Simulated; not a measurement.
## Energy of Ag3BO3 along an even scaling of the cell

System: Ag3BO3 (R32, 7 atoms in the cell).
Method: Kohn-Sham DFT of a periodic cell, PBE, built-in PAW, no spin polarisation.

The 5 runs differ only in the geometry, by an even scaling of the cell at fixed fractional positions. The structure derives from an entry of the Crystallography Open Database.

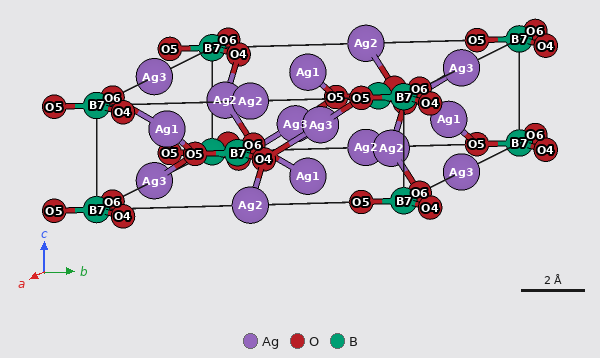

Figure 1. The structure of run 3 (ball-and-stick view of the cell 3 times as large as that of the calculation, set on its symmetry axes, seen slightly off an axis; bonded neighbours outside the cell are drawn too; atoms are numbered from 1 in the order of the input).

### Input of run 3
```yaml
crystal:
  lattice:
    - [4.9691930057, 2.8689649196, 1.1344637937]
    - [-4.9691930057, 2.8689649196, 1.1344637937]
    - [0.0, -5.737929839, 1.1344637937]
  atoms:
    - { symbol: Ag, position: [0.4995, 0.0, 0.5005] }
    - { symbol: Ag, position: [0.0, 0.5005, 0.4995] }
    - { symbol: Ag, position: [0.5005, 0.4995, 0.0] }
    - { symbol: O, position: [0.138, 0.0, 0.862] }
    - { symbol: O, position: [0.0, 0.862, 0.138] }
    - { symbol: O, position: [0.862, 0.138, 0.0] }
    - { symbol: B, position: [0.0, 0.0, 0.0] }
hamiltonian:
  xc: pbe
  pseudopotentials: { kind: paw }
kpoints:
  mp_grid: { grid: [8, 8, 8] }
scf:
  occupations: { method: fermi_dirac, width: 0.05 }
output:
  forces: true
  stress: true
  eigenvalues: true
```

Command:
```bash
dft run input.yaml --threads 4 --pin off --max-ram 10240MiB --backend cpu --events-out ev --progress --plain --runs-dir out
```

Lattice vectors (Å) and fractional positions of run 3:
```
   4.969193    2.868965    1.134464
  -4.969193    2.868965    1.134464
   0.000000   -5.737930    1.134464
Ag  0.499500  0.000000  0.500500
Ag -0.000000  0.500500  0.499500
Ag  0.500500  0.499500  0.000000
O   0.138000 -0.000000  0.862000
O   0.000000  0.862000  0.138000
O   0.862000  0.138000  0.000000
B   0.000000  0.000000  0.000000
```

Run 2 differs from it as follows:
```diff
-    - [4.9691930057, 2.8689649196, 1.1344637937]
-    - [-4.9691930057, 2.8689649196, 1.1344637937]
-    - [0.0, -5.737929839, 1.1344637937]
+    - [4.9365, 2.8500896039, 1.127]
+    - [-4.9365, 2.8500896039, 1.127]
+    - [0.0, -5.7001792077, 1.127]
```

### Results, with one run withheld

| run | volume per atom (Å³) | free energy per atom, from the lowest run given (meV) | pressure (GPa) |
| --- | --- | --- | --- |
| 1 | 12.776 | 71.89 | 16.01 |
| 2 | 13.591 | ? | ? |
| 3 | 13.863 | 6.45 | 4.12 |
| 4 | 14.135 | 1.41 | 1.87 |
| 5 | 14.407 | 0.00 | −0.16 |

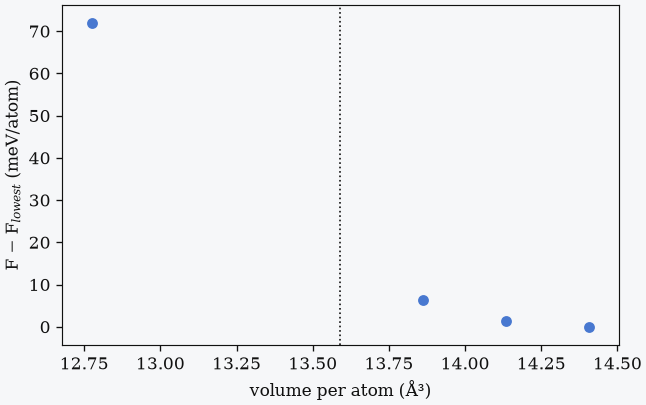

Figure 2. Free energy per atom of the runs given; the dotted line marks run 2.

Fit the runs given and predict run 2.

A quadratic polynomial in V^(−2/3) (the Birch–Murnaghan form), fitted to the 4 runs given, misses them by at most 0.03 meV per atom. With x = V^(−2/3) − 0.17405 Å⁻², it reads F = 9.068 + 3688.5 x + 3.7474e+05 x² (meV per atom). At run 2 it gives 15.64 meV per atom, and the run itself gives 15.55. The slope of the fit gives a pressure −dF/dV of 6.68 GPa there, and the run prints 6.63 GPa. The fit has its minimum at 14.377 Å³ per atom, where V d²F/dV² gives 106 GPa. Cell shape and fractional positions are held, so this is the stiffness under even scaling; the relaxed bulk modulus wasn't computed.

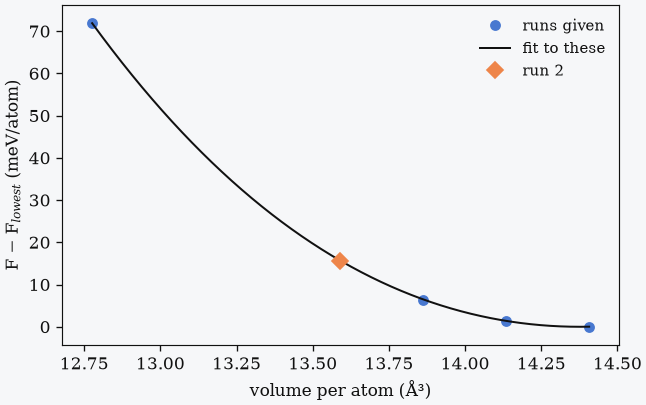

Figure 3. The fit and the withheld run.

### Output, shortened to warnings, some set-up lines, iterations and results (run 2)
```
Basis set: ecut = 420 eV, 1863 PW (Γ), exchange–correlation on 80×80×80 points (8 copies of the dense FFT grid, shifted against one another)
Symmetry: 6 space group operations
k-points: 65 of 512 (time reversal used)
Initial density: superposition of atomic densities (neutral atoms: chi_scale 0, normalization atom), corrected by the library's trained network
[...]
SCF iter   1: F=—  HF=-24628.225062 eV  |F-HF|=—  |Δ(HF+E_count)|=         —  Δρ=2.19e-3  dr2=4.31e-3  ethr=1.77e-3  ⟨swp⟩=6.2  Hψ=10337  notcnv=0  defer=16
SCF iter   2: F=—  HF=-24628.227902 eV  |F-HF|=—  |Δ(HF+E_count)|=   2.84e-3  Δρ=1.24e-3  dr2=1.32e-3  ethr=5.53e-6  ⟨swp⟩=2.1  Hψ=5276  notcnv=0  defer=94
SCF iter   3: F=—  HF=-24628.228157 eV  |F-HF|=—  |Δ(HF+E_count)|=   2.55e-4  Δρ=6.09e-4  dr2=3.61e-4  ethr=1.69e-6  ⟨swp⟩=2.0  Hψ=4693  notcnv=0  defer=31
SCF iter   4: F=—  HF=-24628.228116 eV  |F-HF|=—  |Δ(HF+E_count)|=   4.07e-5  Δρ=1.68e-4  dr2=2.53e-5  ethr=4.63e-7  ⟨swp⟩=2.4  Hψ=4602  notcnv=0  defer=31
SCF iter   5: F=—  HF=-24628.228118 eV  |F-HF|=—  |Δ(HF+E_count)|=   1.89e-6  Δρ=5.50e-5  dr2=3.29e-6  ethr=3.24e-8  ⟨swp⟩=2.0  Hψ=4582  notcnv=0  defer=31
SCF iter   6: F=—  HF=-24628.228120 eV  |F-HF|=—  |Δ(HF+E_count)|=   1.81e-6  Δρ=2.36e-5  dr2=4.86e-7  ethr=4.22e-9  ⟨swp⟩=2.0  Hψ=4501  notcnv=0  defer=31
SCF iter   7: F=-24628.228120 eV  HF=-24628.228120 eV  |F-HF|=1.23e-8  |Δ(HF+E_count)|=   1.32e-7  Δρ=1.11e-5  dr2=9.40e-8  ethr=1.28e-10  ⟨swp⟩=7.2  Hψ=11492  notcnv=0
SCF 1 converged in 7 iterations: F = -24628.228120 eV  dr2 = 9.40e-8
SCF converged after 7 iterations
Free energy (F): -24628.228120 eV
Harris-Foulkes:  -24628.228120 eV  (|F-HF|=1.23e-8)
Internal energy: -24628.223698 eV  (E = F + TS)
E sigma→0 (E₀):  -24628.225909 eV
Entropy (-TS):   -0.004422 eV (-0.632 meV/atom)
Fermi energy:    10.117241 eV
--- Per-component energies (eV) ---
  E_band       = -991.327385
  E_kinetic    = 2160.526664
  E_local      = -9272.387321  (includes V_loc(G=0)·N_el)
  E_nonlocal   = 404.757808
  E_hartree    = 4043.858240
  E_xc         = -803.302480
  E_vxc        = -1018.674510  (∫ρ·V_xc dr)
  E_paw        = -12265.344887  (= ΣΔE_a)
  E_vpaw       = -1353.294560  (= ΣTr[D̂ρ^β])
  E_aug_tail   = 0.008343  (compensation charges beyond the density's cutoff)
  E_ewald      = -8896.340065
  E_smearing   = -0.004422  (= −TS)
  E_closure    = 0.000000  (closes the sum)
  Σ components = -24628.228120   (vs F -24628.228120, Δ=0.00e0)
--- Forces (eV/Å), atoms counted from 1 ---
  atom   1  Ag     0.18853625     0.32655437    -0.00000000
  atom   2  Ag     0.18853625    -0.32655437     0.00000000
  atom   3  Ag    -0.37707250    -0.00000000    -0.00000000
  atom   4  O      0.15698319     0.27190286    -0.00000000
  atom   5  O      0.15698319    -0.27190286     0.00000000
  atom   6  O     -0.31396638    -0.00000000    -0.00000000
  atom   7  B      0.00000000     0.00000000     0.00000000
  max |Σ_I F_I| component: 4.63e-17 eV/Å
--- Stress (GPa, compression-positive) ---
        7.687488       0.000000       0.000000
        0.000000       7.687488      -0.000000
        0.000000      -0.000000       4.524937
  P = ⅓ Tr σ = 6.6333 GPa (66.333 kbar)
```

Run times: 5 timed runs behind this (PBE single point; inputs of 7 atoms) needed 8.4 to 9.6 s of wall time each (median 9 s), on 4 threads of Intel Xeon Platinum 8259CL (Skylake/Cascade Lake). The hosts were shared, so the times are rough. The program was a development build.
